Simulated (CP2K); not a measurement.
## Electronic structure of AlAs in real space

The calculation's input:

```
&GLOBAL
  PROJECT alas_scf
  RUN_TYPE ENERGY_FORCE
  PRINT_LEVEL LOW
&END GLOBAL
&FORCE_EVAL
  METHOD QS
  &DFT
    BASIS_SET_FILE_NAME BASIS_MOLOPT_UZH
    BASIS_SET_FILE_NAME BASIS_ADMM_UZH
    POTENTIAL_FILE_NAME POTENTIAL_UZH
    WFN_RESTART_FILE_NAME previous-RESTART.wfn
    &AUXILIARY_DENSITY_MATRIX_METHOD
      ADMM_TYPE ADMM2
      EXCH_CORRECTION_FUNC PBEX
    &END AUXILIARY_DENSITY_MATRIX_METHOD
    &MGRID
      CUTOFF 450
      REL_CUTOFF 60
      NGRIDS 4
    &END MGRID
    &QS
      METHOD GPW
      EPS_DEFAULT 1.0E-9
    &END QS
    &SCF
      SCF_GUESS RESTART
      EPS_SCF 1.0E-6
      MAX_SCF 40
      &OT ON
        MINIMIZER DIIS
        PRECONDITIONER FULL_SINGLE_INVERSE
        ENERGY_GAP 0.01
      &END OT
      &OUTER_SCF ON
        EPS_SCF 1.0E-6
        MAX_SCF 6
      &END OUTER_SCF
    &END SCF
    &XC
      &XC_FUNCTIONAL
        &PBE
          SCALE_X 0.75
          SCALE_C 1.0
        &END PBE
        &PBE_HOLE_T_C_LR
          CUTOFF_RADIUS 2.0
          SCALE_X 0.25
        &END PBE_HOLE_T_C_LR
      &END XC_FUNCTIONAL
      &HF
        FRACTION 0.25
        &SCREENING
          EPS_SCHWARZ 1.0E-6
          SCREEN_ON_INITIAL_P T
        &END SCREENING
        &MEMORY
          MAX_MEMORY 600
        &END MEMORY
        &INTERACTION_POTENTIAL
          POTENTIAL_TYPE TRUNCATED
          CUTOFF_RADIUS 2.0
          T_C_G_DATA t_c_g.dat
        &END INTERACTION_POTENTIAL
      &END HF
    &END XC
    &PRINT
      &MULLIKEN ON
      &END MULLIKEN
      &MO_CUBES ON
        NHOMO 1
        NLUMO 4
        WRITE_CUBE F
      &END MO_CUBES
      &LOWDIN ON
      &END LOWDIN
      &HIRSHFELD ON
        SHAPE_FUNCTION DENSITY
      &END HIRSHFELD
      &E_DENSITY_CUBE ON
        STRIDE 1
      &END E_DENSITY_CUBE
      &V_HARTREE_CUBE ON
        STRIDE 1
      &END V_HARTREE_CUBE
      &ELF_CUBE ON
        STRIDE 1
      &END ELF_CUBE
    &END PRINT
  &END DFT
  &SUBSYS
    &CELL
      A 4.0027900669 0.0000000000 0.0000000000
      B 2.0013950335 3.4665178840 0.0000000000
      C 2.0013950335 1.1555059613 3.2682644038
      PERIODIC XYZ
      MULTIPLE_UNIT_CELL 2 2 2
    &END CELL
    &COORD
      SCALED
      As  0.7500000000 0.7500000000 0.7500000000
      Al  0.0000000000 0.0000000000 0.0000000000
    &END COORD
    &TOPOLOGY
      MULTIPLE_UNIT_CELL 2 2 2
    &END TOPOLOGY
    &KIND As
      BASIS_SET DZVP-MOLOPT-PBE0-GTH-q5
      POTENTIAL GTH-PBE0-q5
      BASIS_SET AUX_FIT admm-dz-q5
    &END KIND
    &KIND Al
      BASIS_SET DZVP-MOLOPT-PBE0-GTH-q3
      POTENTIAL GTH-PBE0-q3
      BASIS_SET AUX_FIT admm-dz-q3
    &END KIND
    &PRINT
      &ATOMIC_COORDINATES ON
      &END ATOMIC_COORDINATES
      &CELL ON
      &END CELL
    &END PRINT
  &END SUBSYS
  &PRINT
    &FORCES ON
    &END FORCES
  &END PRINT
&END FORCE_EVAL
```

Command:

```sh
OMP_NUM_THREADS=1 mpirun -n 4 cp2k.psmp -i alas_scf.inp -o alas_scf.out
```

Space group F-43m.

These are results of Kohn-Sham DFT of a periodic cell, PBE0-TC-LRC, GTH-PBE0 with UZH-DZVP basis (CP2K 2026.2), not measurements.

In a pseudopotential calculation such maps are meaningful between the atoms, not at the nuclei.

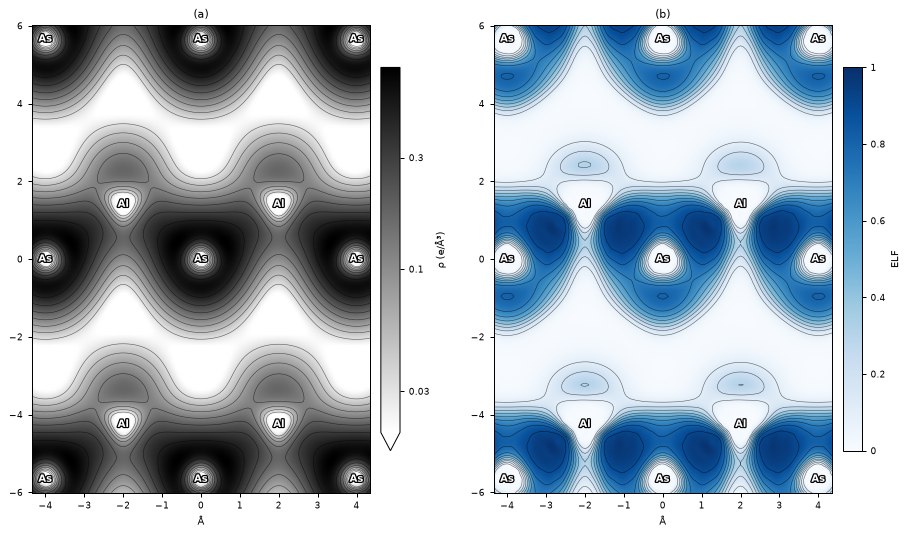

Figure 1. (a) valence charge density (pseudo); (b) ELF on the (011̄) plane of the calculation cell.

What do the fields say about this system?

Answer. The section cuts through As and Al sites.
Al–As (2.45 Å): ρ at the midpoint is about 0.49 e/Å³; the ELF peaks at about 1 between the atoms (localised, covalent bonding).
Between the atoms the lowest density in this plane is 0.01 e/Å³.

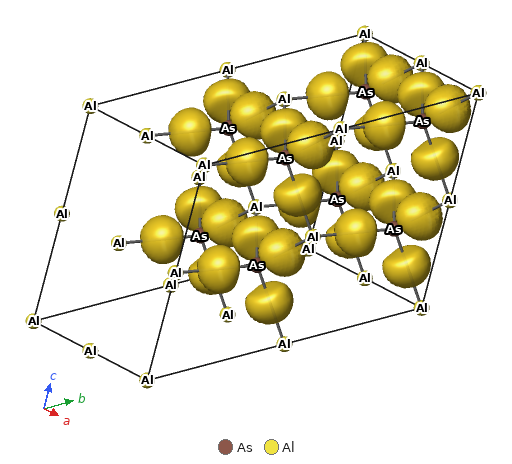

Figure 2. Isosurface of the ELF at 0.85 (yellow), seen slightly off an axis. Only the valence region is drawn (cores and ρ < 0.01 e/Å³ removed). Sticks mark near contacts.

Describe the localisation domains.

Answer. The surface consists of 32 regions between bonded Al–As atoms (shared pairs), counted in one cell of 16 atoms. Any copies at cell faces, edges or corners count once.

Cost: the PBE0-TC-LRC single point behind this (16 atoms in its input) needed 45 s on 4 MPI ranks of Arm Neoverse V2. The host was shared with other jobs, which can slow a run.
